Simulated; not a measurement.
Input of the run:

```
crystal:
  lattice:
    - [0.0, 3.89912109, 0.0]
    - [1.94956054, -1.94956054, 6.37932827]
    - [-3.89912109, 0.0, 12.75865654]
  atoms:
    - { symbol: La, position: [0.18125, 0.3625, 0.18125] }
    - { symbol: La, position: [0.68125, 0.3625, 0.68125] }
    - { symbol: La, position: [0.31875, 0.6375, 0.31875] }
    - { symbol: La, position: [0.81875, 0.6375, 0.81875] }
    - { symbol: Ni, position: [0.0, 0.0, 0.0], spin: 2.0 }
    - { symbol: Ni, position: [0.5, 0.0, 0.5], spin: -2.0 }
    - { symbol: O, position: [0.0, 0.0, 0.5] }
    - { symbol: O, position: [0.5, 0.0, 0.0] }
    - { symbol: O, position: [0.25, 0.5, 0.75] }
    - { symbol: O, position: [0.75, 0.5, 0.25] }
    - { symbol: O, position: [0.08985, 0.1797, 0.08985] }
    - { symbol: O, position: [0.58985, 0.1797, 0.58985] }
    - { symbol: O, position: [0.41015, 0.8203, 0.41015] }
    - { symbol: O, position: [0.91015, 0.8203, 0.91015] }
kpoints:
  mp_grid: { grid: [5, 5, 3], shift: [0, 0, 0] }
  band_path:
    path:
      - [0.0, 0.0, 0.0]
      - [0.5, 0.0, -0.5]
      - [0.5, 0.25, 0.0]
      - [0.0, 0.5, 0.0]
      - [0.0, 0.0, 0.0]
      - [0.0, 0.5, 1.0]
      - [0.0, 0.72665125, 0.54669749]
      - [0.0, 0.27334875, -0.54669749]
      - [0.0, 0.0, 0.0]
      - [0.5, 0.0, -0.5]
      - [0.45330251, 0.04669749, -0.54669749]
    npoints: 6
magnetization:
  spin_polarized: true
scf:
  occupations: { method: fermi_dirac }
  lower_state_search: "off"
  max_iter: 200
hamiltonian:
  pseudopotentials: { kind: paw }
  xc: pbe
  hubbard:
    projectors: all-electron-ortho-atomic
    sites: [{ species: Ni, l: d, u_eff: 6.7 }, { species: O, l: p, u_eff: 1.8 }]
basis:
  ecutwfc: 420
  fft_grid_basis: typed
output:
  forces: true
  stress: true
  eigenvalues: true
  bader: true
  populations: true
  elf: true
  write_potential: true
  volumetric_format: npy
  dos:
    e_range: [-12, 8]
    de: 0.05
    projected: { site_lists: { La: [La], Ni: [Ni], O: [O] } }
checkpoint:
  read: saved_state
```

What will the band structure look like? The path is Γ–X–P–N–Γ–M–S–S0–Γ–X–R.

The bands leave a gap. The gap along this path is 1.79 eV and indirect, from the valence-band top at X to the conduction-band bottom at N; the smallest direct gap is 2.91 eV, between M and S. Points of the k mesh off the path narrow it to 1.63 eV. The top valence level at X is a single band, not degenerate (spin aside). The direct gaps are 3.38 eV at Γ, 3.10 eV at S0 and 3.10 eV at S.

Gaps of Fe, Co and Ni magnets come out somewhat low on these PAW datasets.

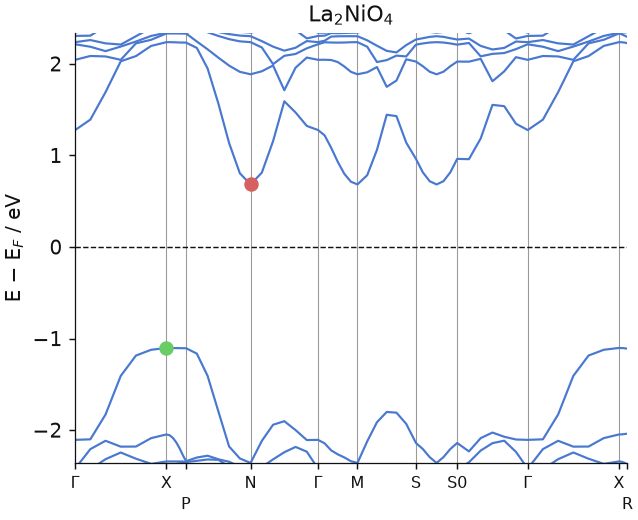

Band structure. Energies are counted from the Fermi level. The path runs straight from each named point to the next. The path has few k points, so lines between them are rough.

Figure made from data computed with an electronic-structure code.

Timing: the run behind this (14 atoms in its input) took 78 s on 2 threads (processor not recorded). The program was a development build.
